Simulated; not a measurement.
# CuMo$_{7}$Te$_{16}$: geometry relaxation (part 1 of 3)

The run: geometry relaxation of CuMo$_{7}$Te$_{16}$ (defect cell, 24 atoms in the cell). Method and program: DFT PBE+D3(BJ), scalar-relativistic, plane waves, PAW, spin-polarised.

The structure derives from a Materials Project entry. It belongs to a series of runs on one base structure; here: Cu on a Mo site (d), charge +0, atoms relaxed at the host's cell, started again with a moment of 3 μB.

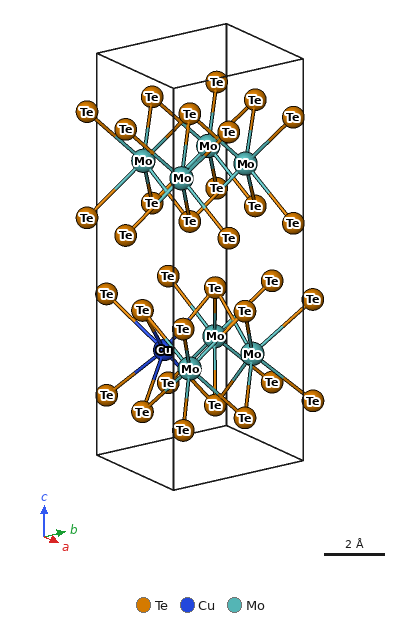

**Figure 1.** The input geometry (ball-and-stick view of the cell of the calculation, seen slightly off an axis; bonded neighbours outside the cell are drawn too). An atom can appear more than once, as a periodic image. Near neighbours in the periodic cell (some may lie outside the picture): Te has 3 Mo at 2.70 to 2.72 Å; Te has 1 Cu at 2.72 to 2.78 Å and 2 Mo at 2.72 to 2.75 Å; Cu has 6 Te at 2.72 to 2.78 Å; Mo has 6 Te at 2.70 to 2.75 Å.

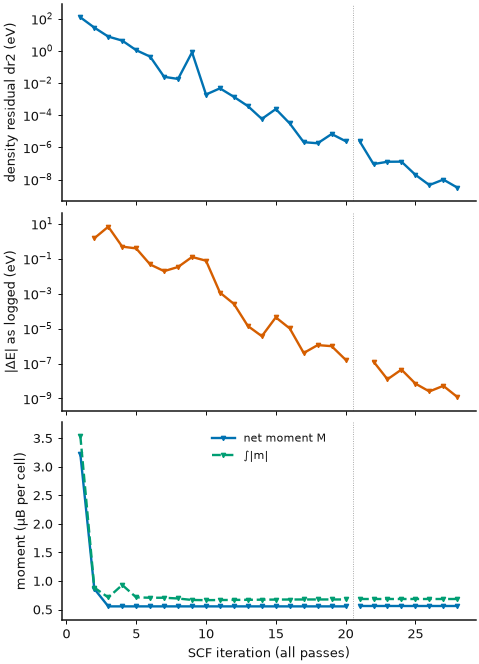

**Figure 2.** Convergence of the self-consistent field: density residual dr2, size of the energy change and magnetic moment against the SCF iteration. The dotted lines part the SCF passes of the relaxation: geometry steps, rejected trials and re-solves on a re-selected basis. The passes take 20 and 8 iterations. The net moment goes from 3.2 to 0.6 μB per cell.

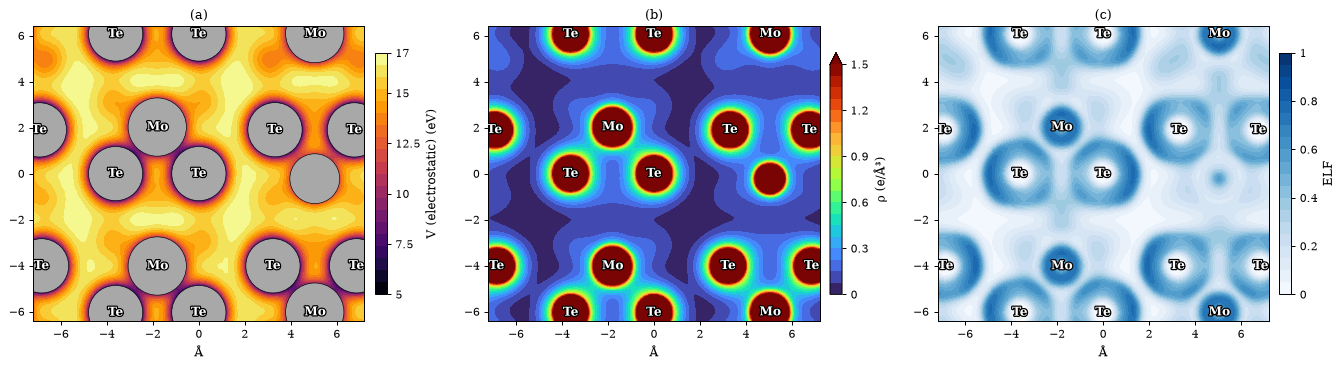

**Figure 3.** (a) electrostatic potential (local pseudopotential plus Hartree) felt by an electron; (b) valence pseudo-density; (c) ELF on the (110) plane of the calculation cell. Grey discs, where drawn, cover atomic cores. The section cuts through Te and Mo sites. Te–Mo (2.72 Å): ρ at the midpoint is about 0.45 e/Å³; the ELF is about 0.55 at the midpoint. Away from the nuclei the density in this plane falls to 0.02 e/Å³ at its lowest. The strong features right at Mo lie inside the PAW spheres (semicore, d or f shells) and say nothing about bonding. Outside the cores the potential energy rises away from the atoms and is highest about 2.4 Å from the nearest atoms; outside the discs it spans about 11 eV, and its zero is arbitrary. The plotted fields are those of the smooth pseudo-waves, so they aren't physical inside the PAW spheres.

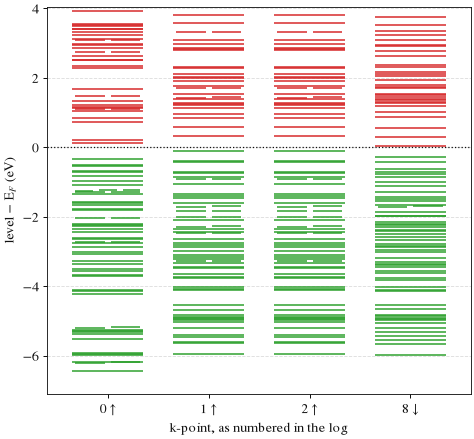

**Figure 4.** Kohn–Sham levels near the Fermi level (dotted) at the few k-points that the log prints; levels within 0.02 eV of each other stand side by side. The system is metallic on the full mesh.

These pictures come from the run below.

### Input file
```yaml
crystal:
  lattice:
    - [3.4969713992, 6.056932136, 0.0]
    - [3.4969713992, -6.056932136, 0.0]
    - [0.0, 0.0, -13.7021675325]
  atoms:
    - { symbol: Te, position: [0.1655628202, 0.3291024328, 0.8817222765] }
    - { symbol: Te, position: [0.1631091118, 0.8280374965, 0.8816074226] }
    - { symbol: Te, position: [0.6636049346, 0.325176667, 0.8836363257] }
    - { symbol: Te, position: [0.6670158196, 0.8279950919, 0.8816228825] }
    - { symbol: Te, position: [0.3533411029, 0.705343434, 0.3957967432] }
    - { symbol: Te, position: [0.3159136301, 0.1655865992, 0.3754771815] }
    - { symbol: Te, position: [0.8275095422, 0.6534017529, 0.3822267575] }
    - { symbol: Te, position: [0.8487078946, 0.1642844371, 0.3757654992] }
    - { symbol: Te, position: [0.3530732954, 0.7051566824, 0.1033804687] }
    - { symbol: Te, position: [0.3164805263, 0.1649039426, 0.123355226] }
    - { symbol: Te, position: [0.8275802165, 0.6534215333, 0.1168829003] }
    - { symbol: Te, position: [0.8496309459, 0.1646813514, 0.1235218099] }
    - { symbol: Te, position: [0.1655378015, 0.3290853789, 0.6173786358] }
    - { symbol: Te, position: [0.1631368549, 0.8280676441, 0.6174616549] }
    - { symbol: Te, position: [0.6635880683, 0.3251658712, 0.6154539227] }
    - { symbol: Te, position: [0.6670418037, 0.8279956054, 0.617491058] }
    - { symbol: Cu, position: [0.2005441727, 0.4007902057, 0.2495185357], spin: 3.0 }
    - { symbol: Mo, position: [0.1599985182, 0.8134487, 0.2496280182] }
    - { symbol: Mo, position: [0.6625205877, 0.3240900565, 0.2495570884] }
    - { symbol: Mo, position: [0.654491017, 0.8127921193, 0.249510446] }
    - { symbol: Mo, position: [0.3324804681, 0.6628519415, 0.7495422262] }
    - { symbol: Mo, position: [0.3326174761, 0.1619850774, 0.7495469959] }
    - { symbol: Mo, position: [0.8293583541, 0.6565316415, 0.74954562] }
    - { symbol: Mo, position: [0.831393134, 0.1619322599, 0.7495507186] }
  host:
    lattice:
      - [3.4969713992, 0.0, 0.0]
      - [-1.7484856996, 3.028466068, 0.0]
      - [0.0, 0.0, 13.7021675325]
    atoms:
      - { symbol: Te, position: [0.3333333333, 0.6666666667, 0.1173720661] }
      - { symbol: Te, position: [0.6666666667, 0.3333333333, 0.6174164537] }
      - { symbol: Te, position: [0.6666666667, 0.3333333333, 0.8826279339] }
      - { symbol: Te, position: [0.3333333333, 0.6666666667, 0.3825835463] }
      - { symbol: Mo, position: [0.3333333333, 0.6666666667, 0.7500222449] }
      - { symbol: Mo, position: [0.6666666667, 0.3333333333, 0.2499777551] }
basis:
  ecutwfc: 420
  xc_grid: 2
kpoints:
  mp_grid: { grid: [3, 3, 2], shift: [0.0, 0.0, 0.5] }
hamiltonian:
  xc: pbe
  dispersion: d3bj
scf:
  occupations: { method: gaussian, width: 0.01 }
output:
  forces: true
  stress: false
  eigenvalues: true
  populations: true
  charged_corrections:
    defect_position: [0.16666667, 0.33333333, 0.24997776]
    epsilon: [[22.4657, 0.0, 0.0], [0.0, 22.4657, 0.0], [0.0, 0.0, 13.2062]]
  write_density: true
  write_potential: true
  elf: true
  volumetric_format: npy
magnetization:
  spin_polarized: true
relax:
  adjacent_minimum: "off"
  f_tol: 0.025
  max_steps: 45
```

Launched with:
```bash
dft run input.yaml --threads 4 --pin off --max-ram 10240MiB --backend cpu --events-out ev --progress --plain --runs-dir out
```

### What the program printed
```
Engine: dft, x86_64-unknown-linux-gnu
Pseudopotentials: kind: paw
Pseudopotential: Te, paw, valence charge 16, recommended cutoff 420 eV (normal), Te.paw
Pseudopotential: Cu, paw, valence charge 19, recommended cutoff 420 eV (normal), Cu.paw
Pseudopotential: Mo, paw, valence charge 14, recommended cutoff 420 eV (normal), Mo.paw
Functional definition: PBE
  parameter kappa = 0.804
  parameter beta = 0.06672455060314922
  exchange = pbe_x(kappa = kappa, mu = beta*pi^2/3)
  correlation = pbe_c(beta = beta)
Crystal: 24 atoms, lattice volume = 580.449 Å³
Basis set: ecut = 420 eV, 11367 PW (Γ), exchange–correlation on 96×96×192 points (8 copies of the dense FFT grid, shifted against one another)
Bands: 226, of which v1, the nominal top of the filled ones, is band 187 counted from 1 (186 counted from 0)
Symmetry: 1 space group operations
Space group: P1 (ITA 1), of the structure as read, at distance tolerance 8.3e-5 Å
Magnetic group: BNS 1.1 (UNI 1), of the structure as read, at distance tolerance 8.3e-5 Å
k-points: 9 of 18 (time reversal used)
Non-local potential: Te, projectors of the file, l = 0: 2, l = 1: 2, l = 2: 2, l = 3: 2
Non-local potential: Cu, projectors of the file, l = 0: 3, l = 1: 2, l = 2: 3, l = 3: 1
Non-local potential: Mo, projectors of the file, l = 0: 3, l = 1: 2, l = 2: 2, l = 3: 1
PAW form: soft (Blöchl's): semilocal exchange-correlation on the pseudo side does not see the compensation charge
PAW one-centre angular grid: Te, 590 points (default); XC on 64 Gauss nodes
PAW one-centre angular grid: Cu, 590 points (default); XC on 64 Gauss nodes
PAW one-centre angular grid: Mo, 590 points (default); XC on 64 Gauss nodes
Initial density: superposition of atomic densities (chi_scale 0.1, normalization cell)
Starting moments: Σ|m| = 3 μB on 1 of 24 sites
Initial wavefunctions: pseudopotential atomic-orbital guess
Functional: x = pbe(κ = 0.804, μ = 0.2195149727645171), c = pbe(β = 0.06672455060314922)
SCF iter   1: F=—  HF=-153018.855912 eV  |F-HF|=—  |Δ(HF+E_count)|=         —  Δρ=7.38e-2 (↑7.33e-2 ↓7.38e-2)  dr2=1.23e2  dr2_m=4.87e-2  M=3.222 μB ∫|m|=3.537 μB  β_m=0.30  ethr=3.10e-3  ⟨swp⟩=6.0  Hψ=14672  notcnv=0  defer=59
preconditioner: auto → Kerker (q_TF=auto, 2.534 Å⁻¹)  [metal: Δε(μ)=0.001 eV  Ē_g=7.681 eV  σ=0.010 eV  W_gap=0.06  n_scr=160 (ndim 8)  ℏωp=18.8 eV  f_vac=0.003  D(μ)=24.99/eV (n_scr^D=222)]
spin=Collinear: Kerker preconditioning applied to the charge; magnetization (m = ρ↑ − ρ↓) channel mixes plain (no charge-response kernel on spin).
SCF iter   2: F=—  HF=-153020.338776 eV  |F-HF|=—  |Δ(HF+E_count)|=    1.48e0  Δρ=9.82e-2 (↑2.68e-2 ↓9.82e-2)  dr2=2.82e1  dr2_m=1.82e1  M=0.863 μB ∫|m|=0.885 μB  β_m=0.30  ethr=3.10e-3  ⟨swp⟩=3.6  Hψ=9844  notcnv=0  defer=628
preconditioner: auto → Resta (q_TF=auto, 2.534 Å⁻¹)  ε∞=6.5  [insulator: Δε(μ)=0.028 eV  Ē_g=8.007 eV  σ=0.010 eV  W_gap=0.76  n_scr=160 (ndim 8)  ℏωp=18.8 eV  f_vac=0.003  D(μ)=23.64/eV (n_scr^D=172)  ε∞_Penn≈6.5]
spin=Collinear: Resta preconditioning applied to the charge; magnetization (m = ρ↑ − ρ↓) channel mixes plain (no charge-response kernel on spin).
SCF iter   3: F=—  HF=-153013.533146 eV  |F-HF|=—  |Δ(HF+E_count)|=    6.81e0  Δρ=5.41e-2 (↑2.66e-2 ↓5.41e-2)  dr2=7.78e0  dr2_m=7.94e0  M=0.556 μB ∫|m|=0.712 μB  β_m=0.30  ethr=3.10e-3  ⟨swp⟩=3.0  Hψ=9066  notcnv=0  defer=614
SCF iter   4: F=—  HF=-153013.040314 eV  |F-HF|=—  |Δ(HF+E_count)|=   4.93e-1  Δρ=3.59e-2 (↑3.59e-2 ↓9.99e-3)  dr2=4.38e0  dr2_m=2.52e0  M=0.556 μB ∫|m|=0.931 μB  β_m=0.30  ethr=2.09e-3  ⟨swp⟩=3.2  Hψ=8228  notcnv=0  defer=617
SCF iter   5: F=—  HF=-153012.651376 eV  |F-HF|=—  |Δ(HF+E_count)|=   3.89e-1  Δρ=2.92e-2 (↑1.44e-2 ↓2.92e-2)  dr2=1.11e0  dr2_m=2.51e0  M=0.556 μB ∫|m|=0.714 μB  β_m=0.30  ethr=1.17e-3  ⟨swp⟩=2.2  Hψ=8135  notcnv=0  defer=618
SCF iter   6: F=—  HF=-153012.698230 eV  |F-HF|=—  |Δ(HF+E_count)|=   4.69e-2  Δρ=2.04e-2 (↑1.11e-2 ↓2.04e-2)  dr2=4.42e-1  dr2_m=1.31e0  M=0.556 μB ∫|m|=0.707 μB  β_m=0.30  ethr=2.97e-4  ⟨swp⟩=2.3  Hψ=4349  notcnv=0  defer=618
SCF iter   7: F=—  HF=-153012.717715 eV  |F-HF|=—  |Δ(HF+E_count)|=   1.95e-2  Δρ=1.14e-2 (↑1.11e-2 ↓1.14e-2)  dr2=2.45e-2  dr2_m=6.68e-1  M=0.556 μB ∫|m|=0.707 μB  β_m=0.30  ethr=1.18e-4  ⟨swp⟩=2.2  Hψ=7310  notcnv=0  defer=618
Mixer restart at iter 7: flushing history
spin-set hold released at iteration 7 (site moments contracting): the magnetisation degrees of freedom join the quasi-Newton model from the next iteration; the mixer history was flushed
SCF iter   8: F=—  HF=-153012.751398 eV  |F-HF|=—  |Δ(HF+E_count)|=   3.37e-2  Δρ=8.90e-3 (↑8.07e-3 ↓8.90e-3)  dr2=1.81e-2  dr2_m=3.81e-1  M=0.556 μB ∫|m|=0.694 μB  β_m=0.65  ethr=6.57e-6  ⟨swp⟩=2.1  Hψ=6526  notcnv=0  defer=618
SCF iter   9: F=—  HF=-153012.877352 eV  |F-HF|=—  |Δ(HF+E_count)|=   1.26e-1  Δρ=5.14e-3 (↑5.14e-3 ↓4.92e-3)  dr2=8.22e-1  dr2_m=5.02e-4  M=0.556 μB ∫|m|=0.668 μB  β_m=0.43  ethr=4.84e-6  ⟨swp⟩=4.8  Hψ=7708  notcnv=0  defer=618
SCF iter  10: F=—  HF=-153012.800164 eV  |F-HF|=—  |Δ(HF+E_count)|=   7.72e-2  Δρ=2.89e-4 (↑2.76e-4 ↓2.89e-4)  dr2=1.94e-3  dr2_m=1.57e-4  M=0.556 μB ∫|m|=0.665 μB  β_m=0.59  ethr=4.84e-6  ⟨swp⟩=3.6  Hψ=8280  notcnv=0  defer=618
SCF iter  11: F=—  HF=-153012.801310 eV  |F-HF|=—  |Δ(HF+E_count)|=   1.15e-3  Δρ=5.03e-4 (↑5.03e-4 ↓4.31e-4)  dr2=4.72e-3  dr2_m=4.79e-5  M=0.556 μB ∫|m|=0.667 μB  β_m=0.59  ethr=5.21e-7  ⟨swp⟩=2.3  Hψ=7318  notcnv=0  defer=618
SCF iter  12: F=—  HF=-153012.801050 eV  |F-HF|=—  |Δ(HF+E_count)|=   2.59e-4  Δρ=2.24e-4 (↑1.27e-4 ↓2.24e-4)  dr2=1.39e-3  dr2_m=2.86e-5  M=0.556 μB ∫|m|=0.669 μB  β_m=0.56  ethr=5.21e-7  ⟨swp⟩=2.1  Hψ=7021  notcnv=0  defer=618
SCF iter  13: F=—  HF=-153012.801036 eV  |F-HF|=—  |Δ(HF+E_count)|=   1.41e-5  Δρ=9.41e-5 (↑9.41e-5 ↓8.88e-5)  dr2=3.70e-4  dr2_m=9.10e-6  M=0.556 μB ∫|m|=0.671 μB  β_m=0.50  ethr=3.73e-7  ⟨swp⟩=2.0  Hψ=6915  notcnv=0  defer=618
SCF iter  14: F=—  HF=-153012.801040 eV  |F-HF|=—  |Δ(HF+E_count)|=   3.69e-6  Δρ=5.56e-5 (↑5.28e-5 ↓5.56e-5)  dr2=5.91e-5  dr2_m=4.77e-6  M=0.556 μB ∫|m|=0.673 μB  β_m=0.75  ethr=9.92e-8  ⟨swp⟩=2.0  Hψ=4437  notcnv=0  defer=618
SCF iter  15: F=—  HF=-153012.801084 eV  |F-HF|=—  |Δ(HF+E_count)|=   4.41e-5  Δρ=7.22e-5 (↑6.94e-5 ↓7.22e-5)  dr2=2.42e-4  dr2_m=1.81e-6  M=0.556 μB ∫|m|=0.675 μB  β_m=0.57  ethr=1.59e-8  ⟨swp⟩=2.0  Hψ=4504  notcnv=0  defer=618  recentre
SCF iter  16: F=—  HF=-153012.801074 eV  |F-HF|=—  |Δ(HF+E_count)|=   1.02e-5  Δρ=2.52e-5 (↑2.52e-5 ↓2.35e-5)  dr2=3.08e-5  dr2_m=7.26e-7  M=0.556 μB ∫|m|=0.676 μB  β_m=0.48  ethr=1.59e-8  ⟨swp⟩=2.0  Hψ=6843  notcnv=0  defer=618
SCF iter  17: F=—  HF=-153012.801073 eV  |F-HF|=—  |Δ(HF+E_count)|=   4.02e-7  Δρ=1.30e-5 (↑1.07e-5 ↓1.30e-5)  dr2=2.11e-6  dr2_m=4.61e-7  M=0.556 μB ∫|m|=0.677 μB  β_m=0.60  ethr=4.19e-9  ⟨swp⟩=18.1  Hψ=34458  notcnv=0
SCF iter  18: F=—  HF=-153012.801075 eV  |F-HF|=—  |Δ(HF+E_count)|=   1.14e-6  Δρ=1.05e-5 (↑1.00e-5 ↓1.05e-5)  dr2=1.81e-6  dr2_m=2.71e-7  M=0.556 μB ∫|m|=0.677 μB  β_m=0.80  ethr=5.66e-10  ⟨swp⟩=9.9  Hψ=25923  notcnv=0
SCF iter  19: F=—  HF=-153012.801076 eV  |F-HF|=—  |Δ(HF+E_count)|=   9.88e-7  Δρ=1.38e-5 (↑1.10e-5 ↓1.38e-5)  dr2=6.79e-6  dr2_m=1.37e-7  M=0.556 μB ∫|m|=0.677 μB  β_m=0.66  ethr=4.84e-10  ⟨swp⟩=9.3  Hψ=24439  notcnv=0  recentre
SCF iter  20: F=-153012.801073 eV  HF=-153012.801075 eV  |F-HF|=2.26e-6  |Δ(HF+E_count)|=   1.65e-7  Δρ=1.18e-5 (↑1.18e-5 ↓1.15e-5)  dr2=2.45e-6  dr2_m=2.73e-8  M=0.556 μB ∫|m|=0.677 μB  ethr=4.84e-10  ⟨swp⟩=10.0  Hψ=28053  notcnv=0
SCF 1 converged in 20 iterations: F = -153012.801073 eV  dr2 = 2.45e-6
  greatest PAW one-centre occupation: 1.000 electrons in one spin orbital (limit 2), on the Cu atom at site 16 (counted from 0), in its partial waves of l = 0
relax step   1: F+E_penalty+E_count = -153012.80107311 eV  Δ(F+E_penalty+E_count) = +0.000e0 eV  max|allowed force component| = 1.460e-2 eV/Å  Δτ_max = 0.0000 Å  (20 SCF iters, dr2 threshold 1.56e-5 eV, accepted)
Initial density: handed on by an earlier stage of this run
Starting moments: Σ|m| = 3 μB on 1 of 24 sites; this step starts from the density that it was given
Initial wavefunctions: those handed on with the density
iter 1 solved again at ethr=6.61e-10 eV; its pass at ethr=3.10e-3 eV (dr2=2.47e-6 eV) is discarded
```

The PBE+D3(BJ) relaxation behind this (24 atoms in its input) took 3.9 min (wall time) on 4 threads of Intel Xeon 6975P-C (Granite Rapids), with a peak memory of 3.6 GiB. The machine was shared, so the time is rough. The program was a development build.
